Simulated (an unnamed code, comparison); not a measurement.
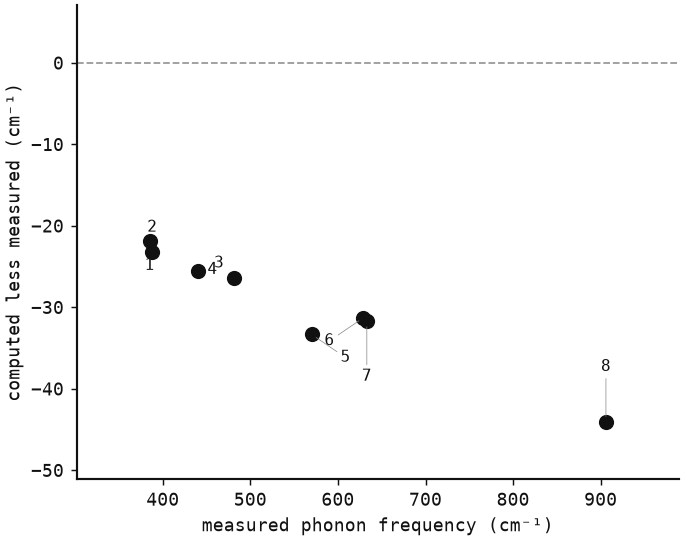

Figure. Comparison of calculated and measured values of the phonon frequency for Al₂O₃ (corundum), space group R-3c (No. 167). The deviations are plotted against the measured values. Points: 1 = Eu no.1; 2 = Eu no.1 (LO); 3 = Eu no.2; 4 = Eu no.2 (LO); 5 = Eu no.3; 6 = Eu no.3 (LO); 7 = Eu no.4; 8 = Eu no.4 (LO).

The measurement: infrared reflectance with oscillator fit; bulk crystal.

Where a cell is printed it is the start; the values come from the cell relaxed at the level named.

The mean deviation, computed less measured, is −29.7 cm⁻¹ and the mean absolute deviation 29.7 cm⁻¹; every computed value is too low. The largest miss is that of Eu no.4 (LO): 861.9 computed against 906.0 cm⁻¹ measured. The values, computed (measured): Eu no.1 363.1 (385.0); Eu no.1 (LO) 364.8 (388.0); Eu no.2 414.4 (440.0); Eu no.2 (LO) 454.6 (481.0); Eu no.3 536.6 (570.0); Eu no.3 (LO) 597.7 (629.0); Eu no.4 601.2 (633.0); Eu no.4 (LO) 861.9 (906.0).

Computed with the unnamed code: density functional and related methods for the ideal system with static nuclei, beside a published experiment.

method PBE; wave cutoff 420 eV; k mesh 6x6x6.

Cell as given: a = 5.130 Å, b = 5.130 Å, c = 5.130 Å, α = 55.29°, β = 55.29°, γ = 55.29°; 10 atoms.

Caveats: about the measurement of Eu no.1: fit to r-plane substrate reflectance at 45° p-polarization; weak mode, TO-LO splitting smaller than the damping; same symmetry and rank, transverse mode with dipole perpendicular to c; weak in both; about the measurement of Eu no.1 (LO): fit to r-plane substrate reflectance at 45° p-polarization; weak mode, TO-LO splitting smaller than the damping; same symmetry and rank, longitudinal partner; small TO-LO splitting in both; about the measurement of Eu no.2: oscillator fit to r-plane substrate reflectance at 45° p-polarization; same symmetry and rank, transverse mode with dipole perpendicular to c; about the measurement of Eu no.2 (LO): oscillator fit to r-plane substrate reflectance at 45° p-polarization; same symmetry and rank, longitudinal level with dipole perpendicular to c; about the measurement of Eu no.3: oscillator fit to r-plane substrate reflectance at 45° p-polarization; same symmetry and rank, transverse mode with dipole perpendicular to c; about the measurement of Eu no.3 (LO): oscillator fit to r-plane substrate reflectance at 45° p-polarization; same symmetry and rank, longitudinal level with dipole perpendicular to c; about the measurement of Eu no.4: oscillator fit to r-plane substrate reflectance at 45° p-polarization; same symmetry and rank, transverse mode with dipole perpendicular to c; about the measurement of Eu no.4 (LO): oscillator fit to r-plane substrate reflectance at 45° p-polarization; same symmetry and rank, longitudinal level with dipole perpendicular to c.

Notes kept with the whole set of runs made for this paper; some concern runs or levels that aren't shown here:
- Warning in the output of PBE, cutoff lowered to 240 eV gamma on 6×6×6: Warning: basis.ecutwfc = 240 eV is below the records' recommended 420 eV, and the density's cutoff is lower with it unless basis.ecutrho_ratio is high enough to keep the records' density cutoff: compare with a run at a higher cutoff
- Warning in the output of PBE, coarse k mesh gamma on 3×3×3: WARN: field response: ε∞ stands inside a basis, on 4×4×4 points; the force constants stand on the 3×3×3 k-mesh, whose period is 13.34 times the interband length at k = (0.0000, 0.0000, 0.0000), direct gap 5.851 eV, under 14: take them and everything formed from them as unconverged, and compare with a denser kpoints.mp_grid
- The levels marked 'coarse k mesh' or 'cutoff lowered' are unconverged on purpose, to show what the saving costs.
- The runs used are flagged as follows: the cutoff lies below the one recommended for the datasets (PBE, cutoff lowered to 240 eV gamma on 6×6×6); the k mesh is coarse for the response to a field (PBE, coarse k mesh gamma on 3×3×3).

Time and hardware: 14 of the runs behind this (unnamed code) took 4.2 s to 9 min of wall time each (median 36 s), on 1 to 4 threads of various Arm Neoverse and Intel Xeon processors. Among them: PBE+D3(BJ) cell relaxation (10 atoms), 12 s on 4 threads; PBE cell relaxation (3 runs, 10 atoms), 4.2 to 44 s each on 1 to 2 threads; PBE phonon run (3 runs), 83 s to 9 min each on 1 to 2 threads. Launch command of the longest: `dft run input.yaml --threads 2 --pin off --max-ram 5120MiB --backend cpu --events-out ev --progress --plain --runs-dir out`. The times give a sense of scale, and aren't a controlled comparison. The hosts were shared with other jobs. The unnamed code was a development build.
